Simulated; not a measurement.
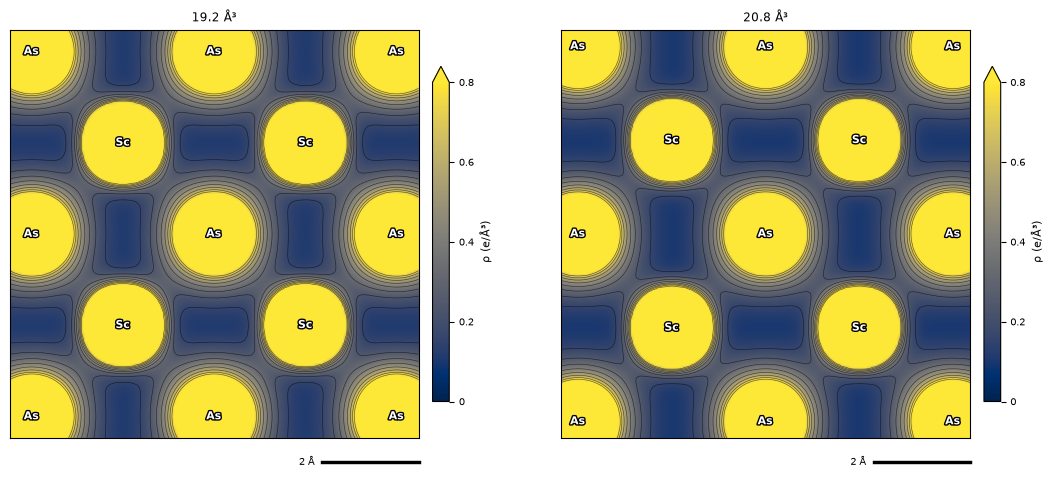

ScAs. The valence charge density (pseudo) of cells scaled evenly to different volumes (given per atom above each panel), on the (110) plane of each (indices in the axes of the cell below), at one length scale and on one colour scale.

The calculation used an electronic-structure code, Kohn-Sham DFT of a periodic cell, PBE, built-in PAW.

Core electrons are frozen (PAW), and the valence fields are smoothed inside the atomic spheres.

The largest cell:

```
CELL_PARAMETERS angstrom
0.00000 2.75009 2.75009
2.75009 0.00000 2.75009
2.75009 2.75009 0.00000
ATOMIC_POSITIONS crystal
As 0.50000 0.50000 0.50000
Sc 0.00000 0.00000 0.00000
```

| volume (Å³/atom) | Sc–As contact in the plane (Å) | ρ at its midpoint (e/Å³) | pressure (GPa) | 
| --- | --- | --- | --- |
| 19.17 | 2.676 | 0.306 | 7.2 | 
| 19.98 | 2.714 | ? | ? | 
| 20.80 | 2.750 | 0.276 | −0.7 | 

**Estimate the missing row, and compare with the calculation.**

Over the known rows ln ρ falls by 1.39 per Å of Sc–As distance (the line through the two), which gives 0.290 e/Å³ at 2.714 Å; the calculation gives 0.290 e/Å³. For the pressure, a straight line in volume between the neighbouring rows gives 3.3 GPa; the calculation gives 2.9, lower because pressure rises ever faster on compression.

Timing: 3 timed runs behind this (PBE single point; inputs of 2 atoms) took 1.6 to 2.8 s of wall time each, on one thread of Intel Xeon at 2.3 GHz. Launch command: `dft run input.yaml --threads 1 --pin off --max-ram 3584MiB --backend cpu --events-out ev --progress --plain --runs-dir out`. The hosts were shared with other jobs. The program was a development build.
